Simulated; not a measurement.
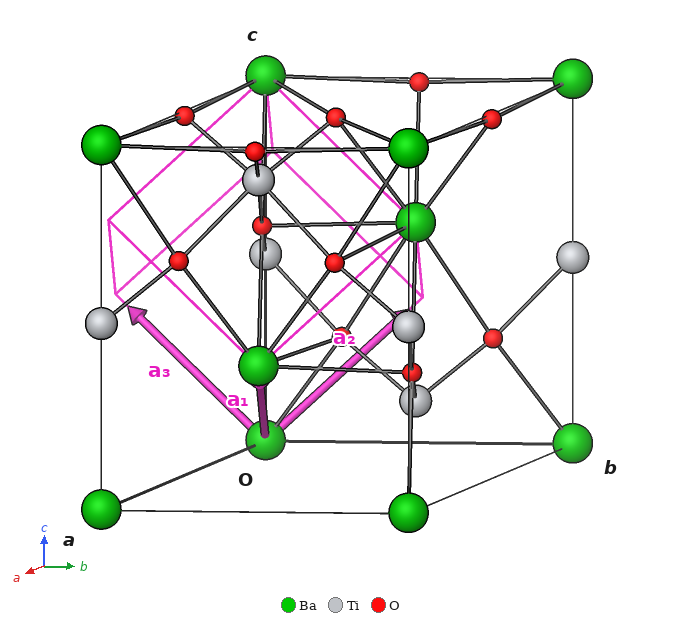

Crystal: BaTiO3, the geometry relaxed with the program, DFT PBE+U, scalar-relativistic, plane waves, PAW. The conventional cell (thin) and a primitive cell (coloured, vectors a₁, a₂, a₃). All values are computed from the atomic coordinates in the standard setting (tolerance 0.002 Å).

a = 5.721 Å, b = 5.721 Å, c = 7.038 Å, α = 90.00°, β = 90.00°, γ = 120.00°.

What is the centring, and how are the primitive vectors built?

Answer. R, rhombohedral (trigonal, hexagonal axes), with lattice points at (0, 0, 0), (2/3, 1/3, 1/3), (1/3, 2/3, 2/3). a₁ = 2/3 a + 1/3 b + 1/3 c; a₂ = −1/3 a + 1/3 b + 1/3 c; a₃ = −1/3 a − 2/3 b + 1/3 c.

Give the primitive cell's size and content.

Answer. Edges 4.051, 4.051, 4.051 Å; angles 89.83°, 89.83°, 89.83°; volume 66.49 Å³, 1/3 of the conventional cell; 5 of its 15 atoms.

Timing: a run of the PBE+U cell relaxation behind this (5 atoms in its input) took 46 s of wall time on 2 threads of Arm Neoverse V1, with a peak memory of 0.45 GiB. The host was shared, so the time is rough. The program was a development build.
